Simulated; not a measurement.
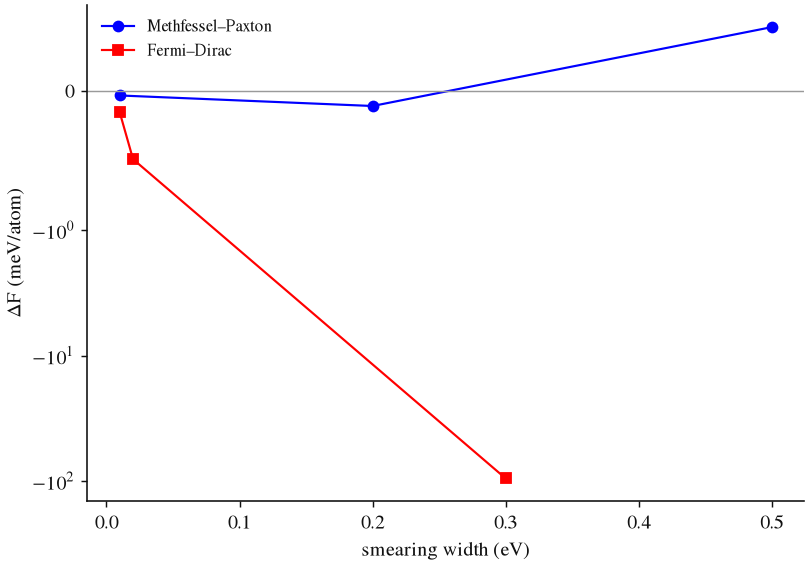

Free energy against smearing width for several smearing schemes.
System: Ti2C (R-3m, 3 atoms in the cell).
Method: DFT r2SCAN, scalar-relativistic, plane waves, PAW; cutoff 500 eV, 18×18×18 k-mesh.
ΔF is counted from the tetrahedron result.

Q: Which schemes tolerate a large width?

A: Methfessel–Paxton smearing: within 1 meV/atom of zero at 0.5 eV. Fermi–Dirac smearing: −95 meV/atom at 0.3 eV. Plain smearing lowers the free energy by a term of second order in the width; Methfessel–Paxton and cold smearing are built to cancel that term.

Cost: 7 timed runs behind this (r2SCAN single point; inputs of 3 atoms) needed 41 to 61 s of wall time each (median 41 s), on one thread of Arm Neoverse V1. The hosts were shared, so the times are rough. The program was a development build.
